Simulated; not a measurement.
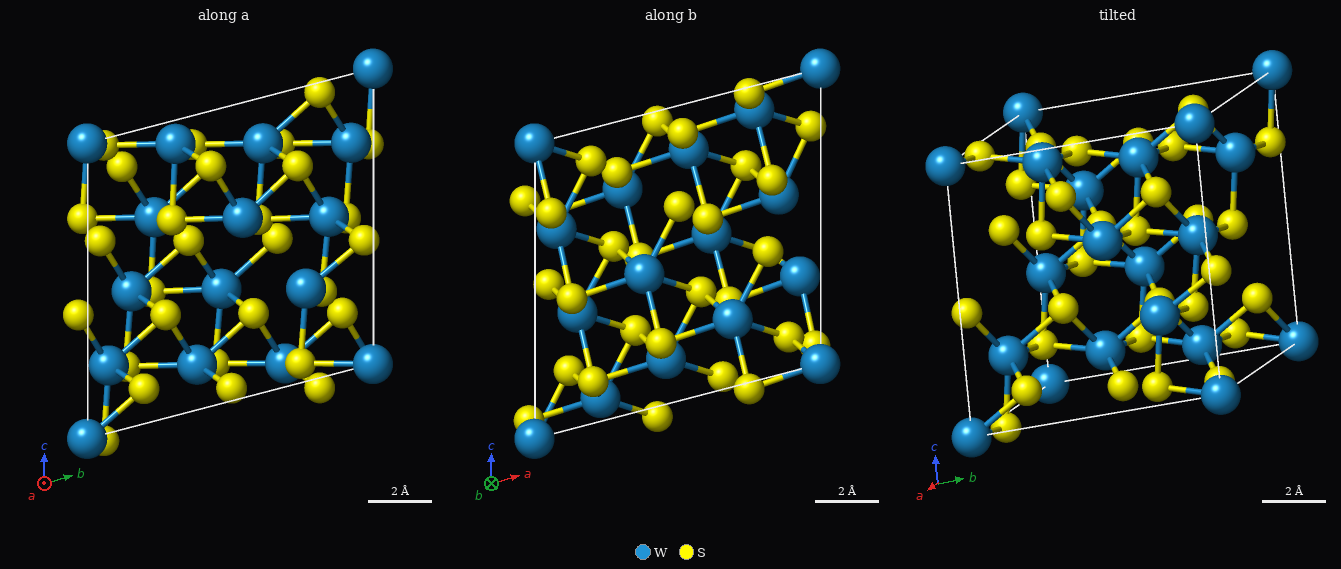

The crystal in a ball-and-stick representation, seen along the a axis, along the b axis and slightly off an axis. One simulation cell is outlined, and atoms on its boundary appear in each equivalent place.

Size of the cell: a = 9.995 Å, b = 9.995 Å, c = 9.995 Å, α = 70.19°, β = 70.19°, γ = 70.19°.

The composition is W13S25.

Q: To which lattice type does it belong?

A: Rhombohedral (trigonal R) lattice; the crystal system is trigonal.

Q: Describe the environment of the S atoms.

A: Three W in a trigonal pyramidal arrangement at about 2.4 Å.

Q: What is the topology of the bonding, in broad terms?

A: The contacts within bonding distance build W13S25 layers parallel to (111).

The model was built from a structure listed in the Materials Project, repeated into a supercell with a point defect put in. The atoms were relaxed in a fixed cell with the program, DFT PBE, scalar-relativistic, plane waves, PAW.

A run of the PBE relaxation behind this (38 atoms in its input) needed 66 s of wall time on 4 threads of Intel Xeon 6975P-C (Granite Rapids), with a peak memory of 3.3 GiB. The host was shared, and the program was a development build.
